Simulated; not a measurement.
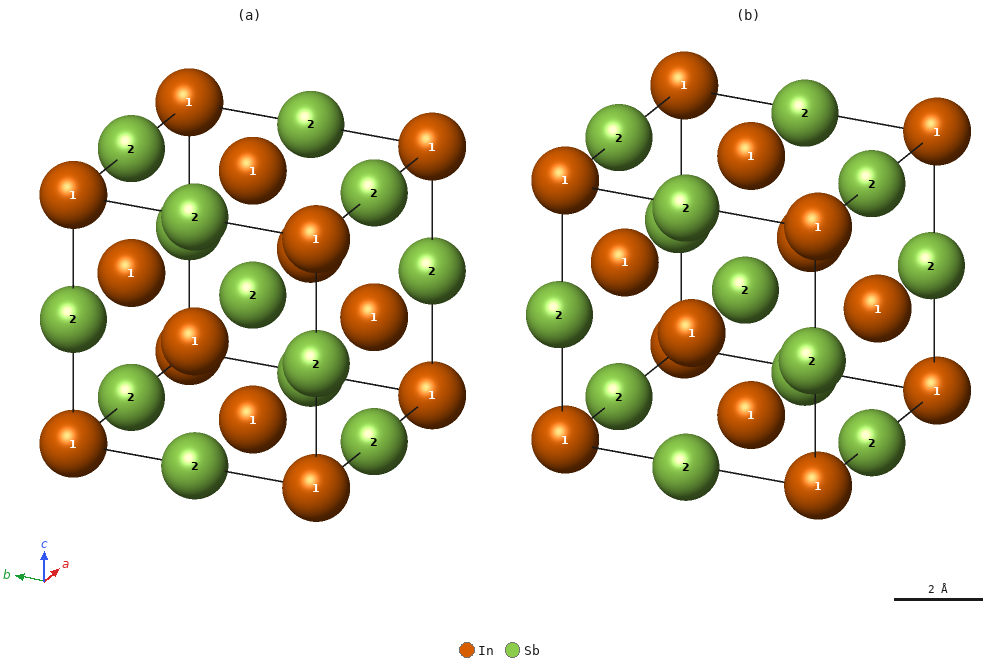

Left: a symmetric starting cell of InSb. Right: the same structure after one change, at the same scale. A spheres-only model of the conventional cell (4 times the calculation's cell), seen from a free direction. Lengths and directions refer to the drawn axes.

Method: DFT PBEsol, scalar-relativistic, plane waves, PAW. (plane-wave cutoff 420 eV; k-point mesh 10 × 10 × 10; occupations gaussian; smearing width 0.1 eV; no spin polarisation)

> Which change leads from the left to the right?

The cell is strained by +2.6 % along a and +4.1 % across it (volume +11.3 %) and atoms are displaced by 0.15 Å relative to the cell: In1 0.15 Å along +a, Sb2 0.15 Å along −a. No relaxation follows. The starting cell wasn't computed here and needn't be at equilibrium, so the pressure needn't be due to the change alone.

> What does the change do?

Among the bonded contacts that change: In–Sb 3.074 → 2.847 to 3.462 Å. The space group (tolerance 0.01 Å) goes from Fm-3m (No. 225) to I4mm (No. 107). The pressure is −5.0 GPa (not all of it need come from the change, since the unchanged cell can be under pressure at this level too). The principal stresses (compression positive) are −1.6 GPa along a and −6.6 GPa across it. The largest forces, 0.53 eV/Å, act on In1 and Sb2; on Sb2 it points along +a. The forces point straight back along the displacements (cosine −1.00).

Run time: the PBEsol single point behind this (2 atoms in its input) took 22 s of wall time on one thread (processor not recorded). Launch command: `dft run input.yaml --threads 1 --pin off --max-ram 1331MiB --backend cpu --events-out ev --progress --plain --runs-dir out`. The program was a development build.
